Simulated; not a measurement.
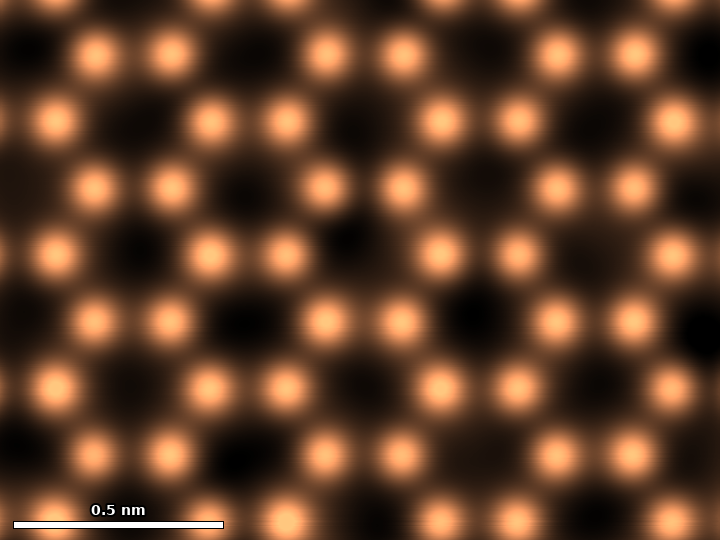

iDPC-like image of GaN (P6_3mc, No. 186). Simulated as the projected potential of neutral atoms (B = 0.5 Å²) blurred by a 0.80 Å probe, the thin-sample limit of integrated differential phase contrast. A slight drift and the speckle of an amorphous layer were added. Structure used: coordinates from a relaxation at fixed volume with the program, DFT PBEsol, scalar-relativistic, plane waves, PAW.

```xyz
4
Lattice="3.2038 0.0000 0.0000 -1.6019 2.7746 0.0000 0.0000 0.0000 5.2197" Properties=species:S:1:pos:R:3 pbc="T T T"
Ga    0.0000    1.8497    5.2155
Ga    1.6019    0.9249    2.6057
N     0.0000    1.8497    1.9616
N     1.6019    0.9249    4.5715
```

Along which zone axis is the crystal seen: [310], [001], [102] or [211]? (Directions equivalent by symmetry count as one.)

Answer. [001]. The projected cells are 1.05 × 5.22 Å, 90° for [310]; 3.20 × 3.20 Å, 120° for [001]; 1.53 × 2.77 Å, 90° for [102]; 2.49 × 2.49 Å, 100° for [211], and the image repeats as the [001] one does.

Run time: the PBEsol fixed-volume relaxation behind this (4 atoms in its input) took 6.7 s of wall time on 4 threads (processor not recorded). The program was a development build.
